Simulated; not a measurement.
System: CaCl₂, space group Pnnm, 6 atoms in the cell. The cell is scaled at fixed shape and fractional positions. At 28.09 Å³/atom, a = 6.24 Å, b = 6.43 Å, c = 4.20 Å, α = 90.00°, β = 90.00°, γ = 90.00°. PBE, built-in PAW, no spin polarisation, no spin-orbit coupling, 5×4×6 k mesh, 420 eV cutoff.

At 0.8 GPa the lowest conduction levels at the points plotted lie 5.39 eV (Γ), 5.63 eV (U), 5.80 eV (Z) and 6.41 eV (X) above the valence top at Γ.

**How does each level move from −1.1 GPa to 3.5 GPa?**

Γ rises by 0.08 eV, U rises by 0.08 eV, Z rises by 0.17 eV and X rises by 0.29 eV. Straight lines through the points have slopes of +17 at Γ, +18 at U, +38 at Z and +64 at X (meV per GPa). The lowest is the one at Γ, over the whole range, so among these points the gap stays direct.

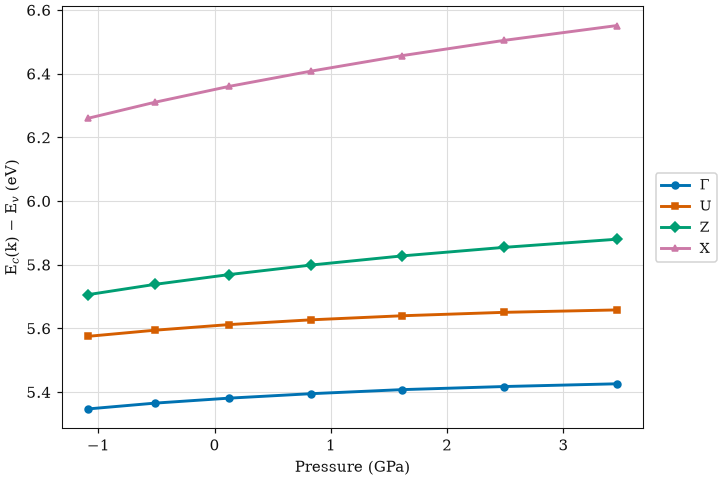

Lowest conduction level at each named k point, counted from the valence-band top at Γ. In reduced coordinates of the cell that was run, U is (0, 0.5, 0.5), Z is (0, 0.5, 0) and X is (0, 0, 0.5).

| pressure | Γ (eV) | U (eV) | Z (eV) | X (eV) | volume (Å³/atom) |
| --- | --- | --- | --- | --- | --- |
| −1.1 GPa | 5.35 | 5.58 | 5.71 | 6.26 | 29.77 |
| −0.5 GPa | 5.37 | 5.59 | 5.74 | 6.31 | 29.21 |
| 0.1 GPa | 5.38 | 5.61 | 5.77 | 6.36 | 28.65 |
| 0.8 GPa | 5.39 | 5.63 | 5.80 | 6.41 | 28.09 |
| 1.6 GPa | 5.41 | 5.64 | 5.83 | 6.46 | 27.52 |
| 2.5 GPa | 5.42 | 5.65 | 5.85 | 6.50 | 26.96 |
| 3.5 GPa | 5.43 | 5.66 | 5.88 | 6.55 | 26.40 |

LDA, GGA and most meta-GGA functionals understate gaps. A mesh with an odd division misses points of the zone boundary, where a smaller gap can lie.

Cost: 7 timed runs behind this (PBE single point; inputs of 6 atoms) took 9.4 to 13 s of wall time each (median 10 s), on 2 threads of Arm Neoverse N1. Launch command: `dft run input.yaml --threads 2 --pin off --max-ram 5120MiB --backend cpu --events-out ev --progress --plain --runs-dir out`. The hosts were shared, and the program was a development build.
